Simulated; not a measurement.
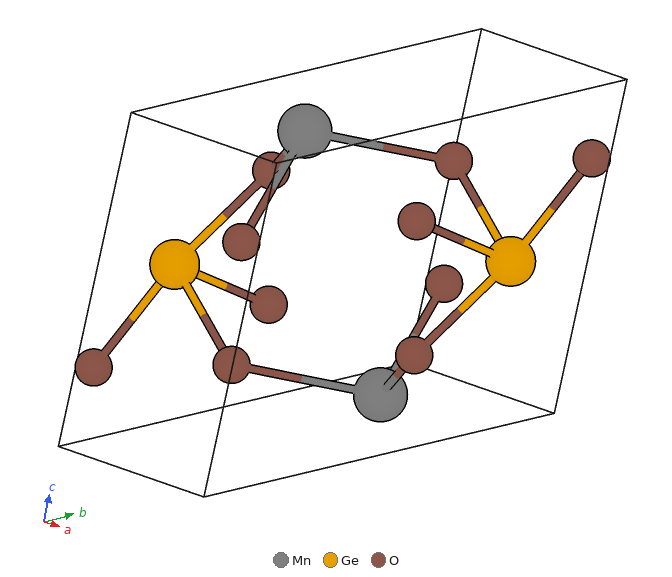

Structure drawing (ball-and-stick), viewed slightly off an axis. The cell (the run's own, in a reduced setting) is outlined; an atom on or near a face, edge or corner is repeated at each equivalent position.

```
CELL_PARAMETERS angstrom
5.03507 0.00000 0.00000
2.51754 -4.36051 0.00000
2.51754 -1.45350 -4.79397
ATOMIC_POSITIONS crystal
Mn 0.36388 0.36388 0.90836
Mn 0.63612 0.63612 0.09164
Ge 0.15687 0.15687 0.52939
Ge 0.84313 0.84313 0.47061
O 0.55990 0.20400 0.27790
O 0.20400 0.95820 0.27790
O 0.95820 0.55990 0.27790
O 0.44010 0.79600 0.72210
O 0.79600 0.04180 0.72210
O 0.04180 0.44010 0.72210
```

Run with an electronic-structure code, DFT, PAW plane waves, r2SCAN and these settings: E_cut = 500 eV, k-points about 0.38 Å⁻¹ apart, Fermi-Dirac smearing of 0.1 eV, collinear spins.

Question: What moments result, and how are they ordered?

Answer: In the lowest state found: antiferromagnetic (within this cell). Site moments: 1 Mn +4.1 μB and 1 Mn −4.1 μB. The net spin moment of the whole cell is 0.0 μB.

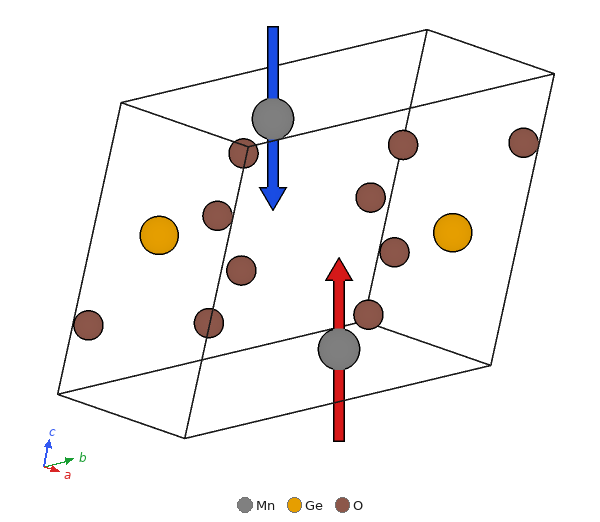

Arrows are the site magnetic moments above 0.25 μB (those induced on non-metal atoms are left out); longer means larger, and red and blue are up and down (without spin-orbit coupling the axis itself is arbitrary).

The structure is a structure as deposited in the Crystallography Open Database, scaled to 101.2 % of the listed volume; no relaxation was done. The program was used for an electronic-structure calculation on it.

Run time: the run behind this (10 atoms in its input) took 2.5 min on 2 threads of Arm Neoverse V2. Launch command: `dft run input.yaml --threads 2 --pin off --max-ram 5120MiB --backend cpu --events-out ev --progress --plain --runs-dir out`. The host was shared, and the program was a development build.
